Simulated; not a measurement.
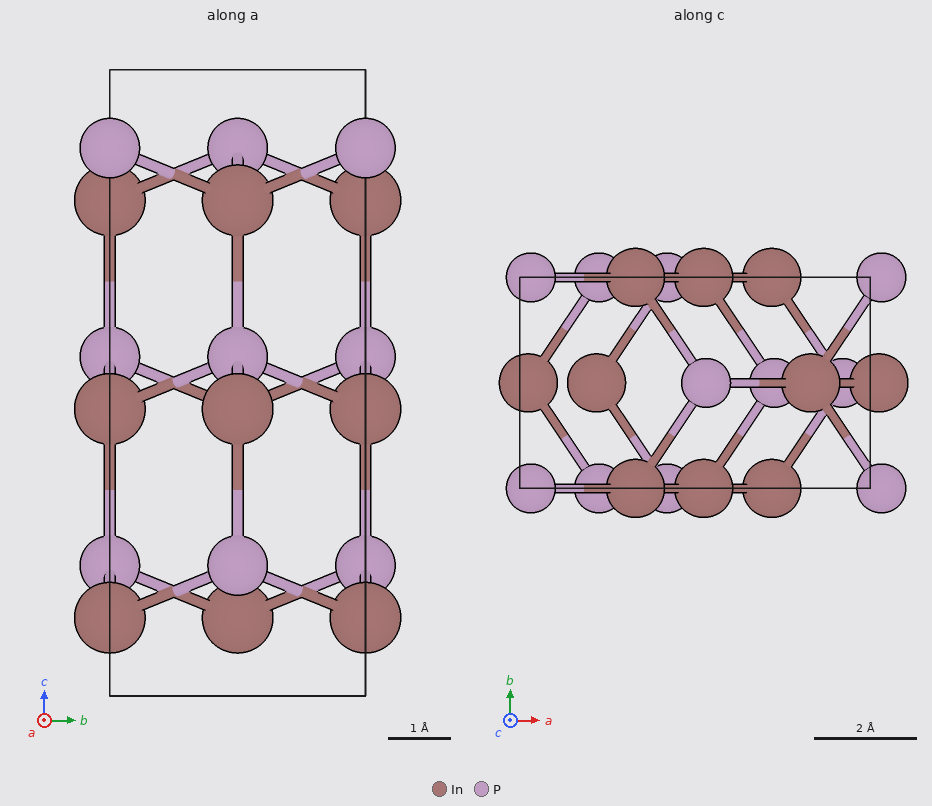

The image is a ball-and-stick drawing of a crystal, viewed along the a axis and along the c axis. Thin lines show the conventional unit cell, with boundary atoms drawn in all their periodic places.

InP, space group Cm (No. 8), a = 7.23 Å, b = 4.18 Å, c = 10.67 Å, α = 90.00°, β = 106.42°, γ = 90.00°.

Level of theory and settings: DFT r2SCAN, scalar-relativistic, plane waves, PAW, E_cut = 500 eV, k-points about 0.25 Å⁻¹ apart, Gaussian smearing of 0.05 eV, no spin polarisation.

Predict the gap.

A semiconductor at this level, with a gap of 0.35 eV on the k-mesh (the true edges may lie between mesh points, so the gap can be somewhat smaller).

What pressure does the calculation give for this cell?

The computed pressure is -1.0 GPa (stretched: it would shrink).

The structure was taken from a structure as deposited in the Crystallography Open Database. The cell was then strained or its atoms displaced on purpose. The program was used for an electronic-structure calculation on it.

Run time: the r2SCAN single point behind this (6 atoms in its input) took 20 s on 2 threads of Intel Xeon Platinum 8175M (Skylake/Cascade Lake), with a peak memory of 0.82 GiB. The host was shared with other jobs. The program was a development build.
